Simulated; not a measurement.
Given this structure:

```
Cd Cl
1.0
     3.85346    0.00000    0.00000
    -1.92673    3.33719    0.00000
     0.00000    0.00000   17.45763
Cd Cl
3 6
Direct
  0.00000 0.00000 0.00000
  0.66667 0.33333 0.33333
  0.33333 0.66667 0.66667
  0.00000 0.00000 0.75000
  0.33333 0.66667 0.91667
  0.66667 0.33333 0.08333
  0.00000 0.00000 0.25000
  0.33333 0.66667 0.41667
  0.66667 0.33333 0.58333
```

Q: Before looking at a picture, describe the arrangement of atoms.

A: Composition: CdCl$_{2}$. Space group R-3m (No. 166), lattice rhombohedral (trigonal R). The structure is of the kind named cadmium chloride (CdCl₂) type. One cell contains 3 Cd, 6 Cl, 9 atoms in all. The polyhedra are CdCl6 octahedra; they share edges. Cd is linked to six Cl in an octahedral arrangement at 2.66 Å. The coordination shell of Cl holds three Cd in a trigonal pyramidal arrangement at 2.66 Å. The contacts within bonding distance build CdCl2 layers parallel to (001).

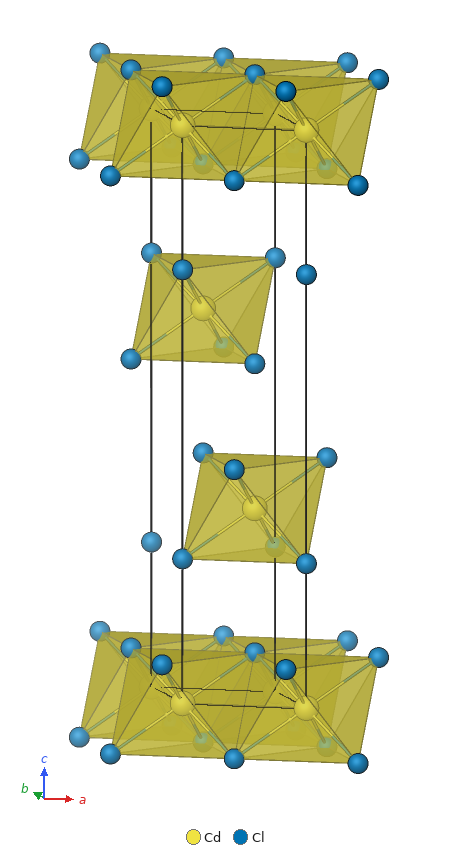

The crystal in a polyhedral representation, seen slightly off an axis. The lines enclose the conventional unit cell; boundary atoms appear with their images. Some atoms of the next cells are drawn as well. Colours: cadmium yellow, chlorine blue.

The structure was taken from a structure as deposited in the Crystallography Open Database. Earlier steps of the study may have refined or changed the cell and positions. It went into a calculation with the program.

Time and hardware: the PBEsol single point behind this (18 atoms in its input) took 3.4 s on 4 threads (processor not recorded). Command: `dft run input.yaml --threads 4 --pin off --max-ram 5120MiB --backend cpu --events-out ev --progress --plain --runs-dir out`. The program was a development build.
